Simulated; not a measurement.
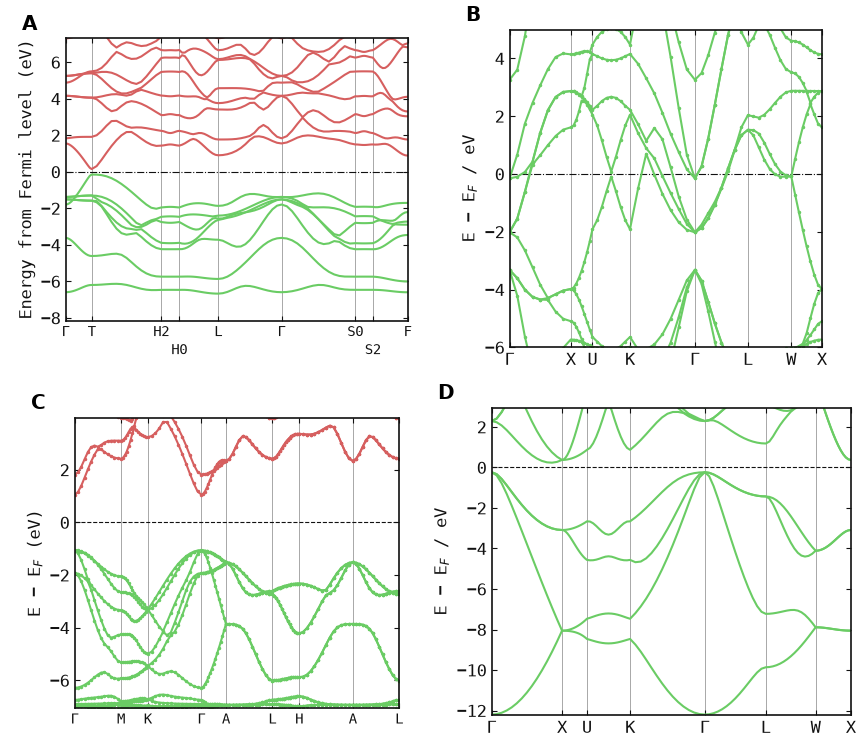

Four computed band structures (energies from the Fermi level, put mid-gap where there is a gap).

Match each plot to its system.
1. InSe, space group R3m (No. 160), 4 atoms in the cell; PBEsol, the program
2. Si, space group Fd-3m, 2 atoms in the cell; LDA, the program
3. NbN, space group Fm-3m (No. 225), 2 atoms in the cell; PBEsol, the program
4. ZnS, space group P6_3mc (No. 186), 4 atoms in the cell; PBEsol, the program

A is 1 (InSe: gap 0.3 eV, path Γ–T–H2–H0–L–Γ–S0–S2–F); B is 3 (NbN: metal, path Γ–X–U–K–Γ–L–W–X); C is 4 (ZnS: gap 2.1 eV, path Γ–M–K–Γ–A–L–H–A–L); D is 2 (Si: gap 0.5 eV, path Γ–X–U–K–Γ–L–W–X).

Run times: 4 timed runs behind this needed 7.6 to 86 s of wall time each, on one thread of AMD EPYC 9R45 (Zen 5) or Intel Xeon 6975P-C (Granite Rapids). Shared hosts; development build.
